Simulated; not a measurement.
GaAsO4 (18 atoms in the cell), run with an electronic-structure code.

```
crystal:
  lattice:
    - [4.9942, 0.0, 0.0]
    - [-2.4971, 4.3251040716, 0.0]
    - [0.0, 0.0, 11.3816]
  atoms:
    - { symbol: Ga, position: [0.45092, 0.0, 0.3333333333] }
    - { symbol: Ga, position: [0.0, 0.45092, 0.6666666667] }
    - { symbol: Ga, position: [0.54908, 0.54908, 0.0] }
    - { symbol: As, position: [0.44933, 0.0, 0.8333333333] }
    - { symbol: As, position: [0.0, 0.44933, 0.1666666667] }
    - { symbol: As, position: [0.55067, 0.55067, 0.5] }
    - { symbol: O, position: [0.3991, 0.31683, 0.38363] }
    - { symbol: O, position: [0.68317, 0.08227, 0.7169633333] }
    - { symbol: O, position: [0.91773, 0.6009, 0.0502966667] }
    - { symbol: O, position: [0.31683, 0.3991, 0.61637] }
    - { symbol: O, position: [0.08227, 0.68317, 0.2830366667] }
    - { symbol: O, position: [0.6009, 0.91773, 0.9497033333] }
    - { symbol: O, position: [0.39816, 0.29426, 0.87213] }
    - { symbol: O, position: [0.70574, 0.1039, 0.2054633333] }
    - { symbol: O, position: [0.8961, 0.60184, 0.5387966667] }
    - { symbol: O, position: [0.29426, 0.39816, 0.12787] }
    - { symbol: O, position: [0.1039, 0.70574, 0.7945366667] }
    - { symbol: O, position: [0.60184, 0.8961, 0.4612033333] }
kpoints:
  mp_grid: { grid: [5, 5, 2] }
scf:
  occupations: { method: fermi_dirac, width: 0.02 }
  max_iter: 100
hamiltonian:
  xc: pbe
  pseudopotentials: { kind: paw }
output:
  forces: true
  stress: true
  populations: true
  efg:
    quadrupole_moments_barn: { Ga: 0.107, As: 0.311, O: -0.02558 }
    contact_densities: true
basis:
  ecutrho_ratio: 2
```

Command:
```bash
dft run input.yaml --threads 1 --pin off --max-ram 2560MiB --backend cpu --events-out ev --progress --plain --runs-dir out
```

What does the convergence history look like?

It converged, after 7 iterations. The residual falls at every step. The input holds an odd setting (a density cutoff under four times that of the waves). The SCF closed, but its energy differs from that of a run with usual settings by more than 1 meV per atom.

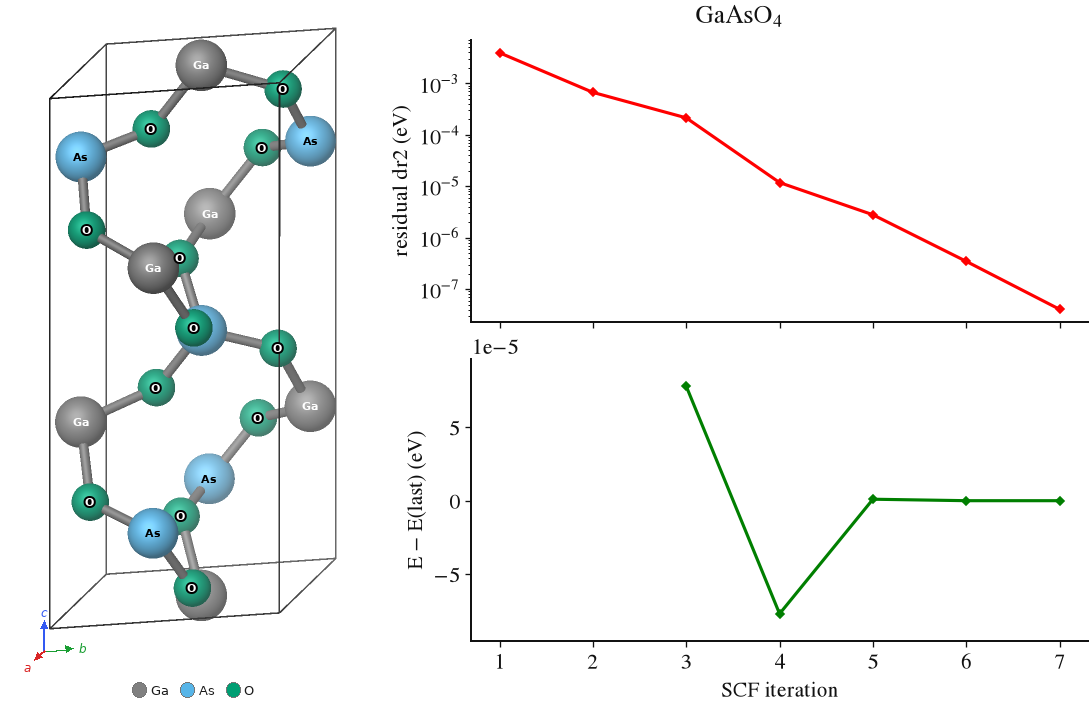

Beside the plot: the structure in its conventional cell.

SCF iterations of a calculation: density residual dr2, Harris–Foulkes energy less its last value. The starting density is a sum of atomic densities corrected by a trained network. The first two energies lie far off the scale and aren't drawn.

Of two timed runs behind this (inputs of 18 atoms), the shorter took 29 s of wall time and the longer 30 s, on one thread of Arm Neoverse V2. The hosts were shared, so the times are rough. The program was a development build.
